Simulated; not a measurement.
P

```cif
data_structure
_symmetry_space_group_name_H-M 'P 1'
_symmetry_Int_Tables_number 1
_cell_length_a 9.6538
_cell_length_b 8.5807
_cell_length_c 5.5571
_cell_angle_alpha 90.000
_cell_angle_beta 90.150
_cell_angle_gamma 90.000
_cell_volume 460.33
loop_
_atom_site_label
_atom_site_type_symbol
_atom_site_fract_x
_atom_site_fract_y
_atom_site_fract_z
_atom_site_occupancy
P1 P 0.34455 0.50000 0.24978 1
P2 P 0.84455 0.00000 0.24978 1
P3 P 0.15545 0.00000 0.75022 1
P4 P 0.65545 0.50000 0.75022 1
P5 P 0.21471 0.50000 0.57254 1
P6 P 0.71471 0.00000 0.57254 1
P7 P 0.28529 0.00000 0.42746 1
P8 P 0.78529 0.50000 0.42746 1
P9 P 0.14775 0.62765 0.25076 1
P10 P 0.64775 0.12765 0.25076 1
P11 P 0.35225 0.12765 0.74924 1
P12 P 0.85225 0.62765 0.74924 1
P13 P 0.35225 0.87235 0.74924 1
P14 P 0.85225 0.37235 0.74924 1
P15 P 0.14775 0.37235 0.25076 1
P16 P 0.64775 0.87235 0.25076 1
```

Space group C2/m; a cell that goes back to a database of computed crystals (as listed there, or changed since), not necessarily the ambient phase.

The calculation used an electronic-structure code, DFT r2SCAN, scalar-relativistic, plane waves, PAW.

The density is the valence pseudo-density of a PAW calculation; it isn't the true density close to the nuclei.

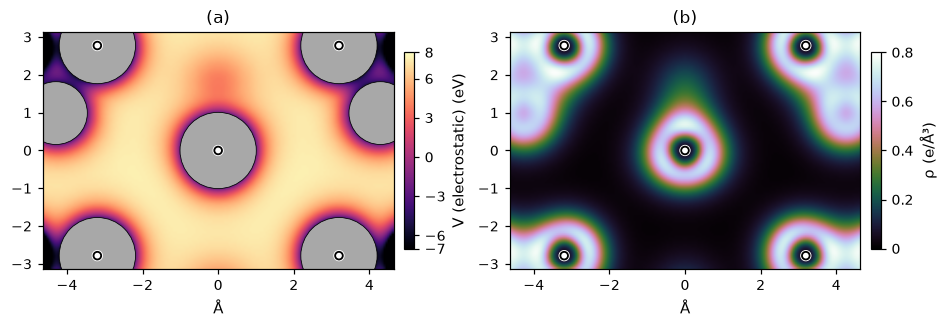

Figure 1. (a) electrostatic potential (local pseudopotential plus Hartree) felt by an electron; (b) valence pseudo-density on the (100) plane of the conventional cell. Circles mark the nuclei in the plane (P). Grey discs cover the atomic cores in the potential map.

**What do the fields say about this system?**

The section cuts through P sites. Atoms just off the plane (P, 0.6 Å away) can leave unmarked features too. Between the atoms the lowest density in this plane is 0.01 e/Å³. Outside the cores the potential energy rises away from the atoms and is highest about 2.3 Å from the nearest atoms; its zero is arbitrary.

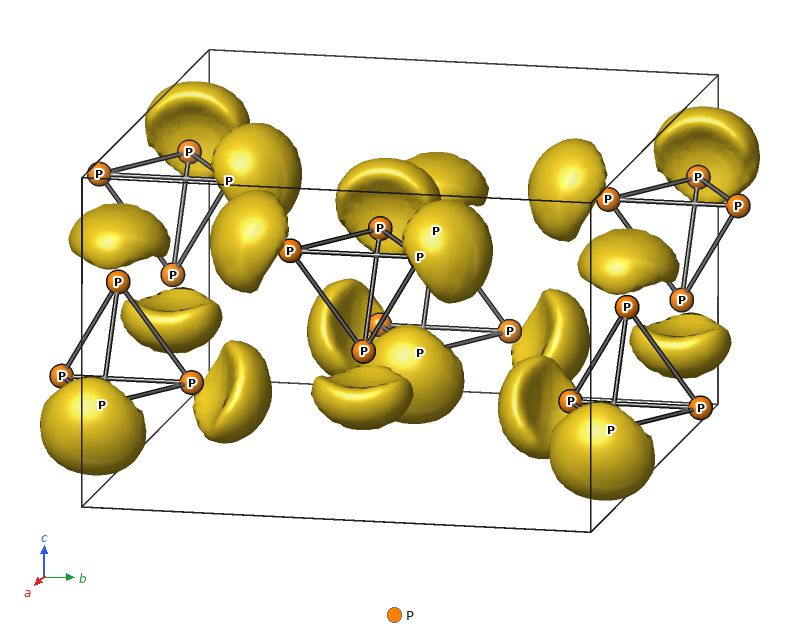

Figure 2. Isosurface of the electron localisation function at 0.9 (yellow), seen slightly off an axis. Core shells and regions of very low density are left out. Sticks mark near contacts.

**What do the ELF domains correspond to?**

At this value the surface marks out 16 lobes on P, pointing away from the bonds (lone pairs), counted in one cell of 16 atoms. Regions shared between cells count once.


P–P (2.19 Å): the ELF peaks at about 0.75 between the atoms.

**Does the calculation make it a metal, or give it a gap?**

It is gapped, with a Kohn–Sham gap of 3.3 eV at the computed k-points (the band edges may lie off the mesh, which would make the gap smaller).

Run time: the r2SCAN single point behind this (8 atoms in its input) took 11 s on 2 threads of AMD EPYC 7R32 (Zen 2), with a peak memory of 0.99 GiB. Command: `dft run input.yaml --threads 2 --pin off --max-ram 5120MiB --backend cpu --events-out ev --progress --plain --runs-dir out`. The host was shared, so the time is rough. The program was a development build.
